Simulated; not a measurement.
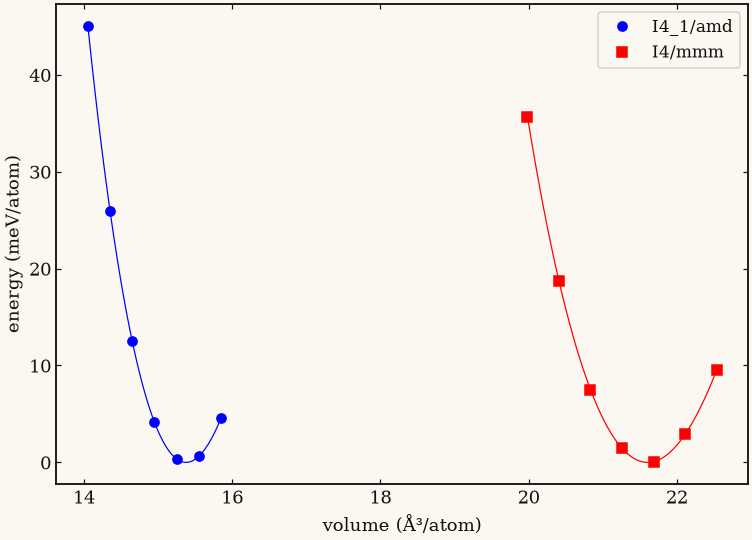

Energy against volume, with one curve for each structure, for Si. Each energy curve has its own zero, so the curves don't rank the structures.

Settings that differ: I4_1/amd: k mesh 11×11×11; I4/mmm: k mesh 8×8×8.

The fitted equilibrium volumes, smallest first, are I4_1/amd 15.377, I4/mmm 21.605 Å³/atom. The fitted bulk moduli, smallest first, are I4/mmm 82.0, I4_1/amd 106.9 GPa.

How it was computed, with an electronic-structure code: plane-wave DFT, no spin polarisation; energies at scaled volumes of the given cell, shape and fractions fixed, counted from the fit's minimum, third-order Birch-Murnaghan fit. Level: PBE.

occupations Fermi–Dirac; smearing width 0.05 eV; potentials built-in PAW; wave cutoff 420 eV; density cutoff 1680 eV.

Caveats: the atomic fractions, and in a volume scan the shape, are frozen while scaling, which makes layered, chain and framework solids too stiff.

Timing: of two timed runs behind this (PBE equation of state; inputs of 2 to 4 atoms), the shorter took 9.8 s of wall time and the longer 14 s, on 2 threads of Arm Neoverse V1 or Intel Xeon Platinum 8488C (Sapphire Rapids). The hosts were shared, and the program was a development build.
